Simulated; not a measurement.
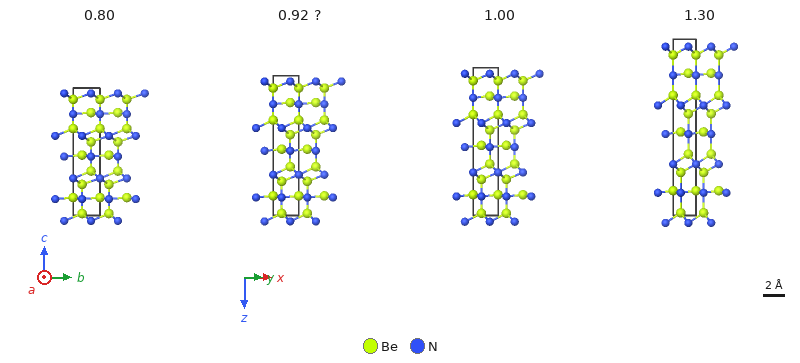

Energy scan for crystalline Be$_{3}$N$_{2}$ (R3m), in which the ratio of the cell's length along z to its lengths across, counted as 1 for the reference, is changed at fixed volume (a c/a path), with the atoms kept at their fractional coordinates. x, y and z are the Cartesian axes of the input. The picture is a ball-and-stick view of the conventional cell (3 times the calculation's cell), repeated 2 × 2 × 1 with one cell outlined, seen along the a axis. Lengths and directions refer to the drawn axes.

Method: DFT LDA, scalar-relativistic, plane waves, PAW. Settings: plane-wave cutoff 420 eV; k-point mesh 12 × 12 × 12; occupations gaussian; smearing width 0.05 eV; no spin polarisation. Energies (free energies at the smearing named) are counted from the cell as listed in its source, which wasn't relaxed.

```json
{"axial ratio over its reference value": "0.80", "ΔE (meV/atom)": "313"}
{"axial ratio over its reference value": "0.85", "ΔE (meV/atom)": "162"}
{"axial ratio over its reference value": "0.92", "ΔE (meV/atom)": "?"}
{"axial ratio over its reference value": "0.96", "ΔE (meV/atom)": "10"}
{"axial ratio over its reference value": "1.00", "ΔE (meV/atom)": "0"}
{"axial ratio over its reference value": "1.05", "ΔE (meV/atom)": "14"}
{"axial ratio over its reference value": "1.10", "ΔE (meV/atom)": "53"}
{"axial ratio over its reference value": "1.20", "ΔE (meV/atom)": "195"}
{"axial ratio over its reference value": "1.30", "ΔE (meV/atom)": "407"}
```

> One row is withheld. What is its energy?

A straight line between the two neighbours gives 65 meV/atom. A cubic through the four nearest rows (0.80, 0.85, 0.96, 1.00) gives, with Lagrange weights, (−0.1400)(313) + (0.4655)(162) + (0.9545)(10) + (−0.2800)(0) = 41 meV/atom. The calculation gives 41 meV/atom, so the cubic is right to the digits shown and the straight line 24 meV/atom too high, as the curve bends upwards here.

The whole profile:

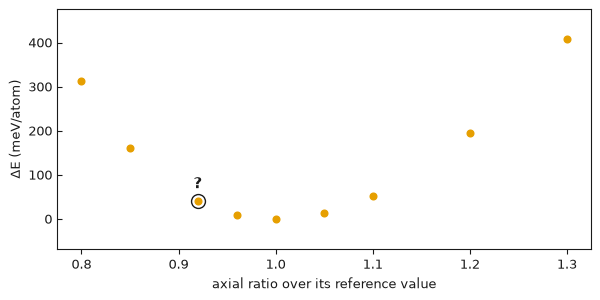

Time and hardware: 9 of the runs behind this (LDA single point; inputs of 5 atoms) needed 13 to 16 s of wall time each (median 14 s), on one thread (processor not recorded). Launch command: `dft run input.yaml --threads 1 --pin off --max-ram 1228MiB --backend cpu --events-out ev --progress --plain --runs-dir out`. The program was a development build.
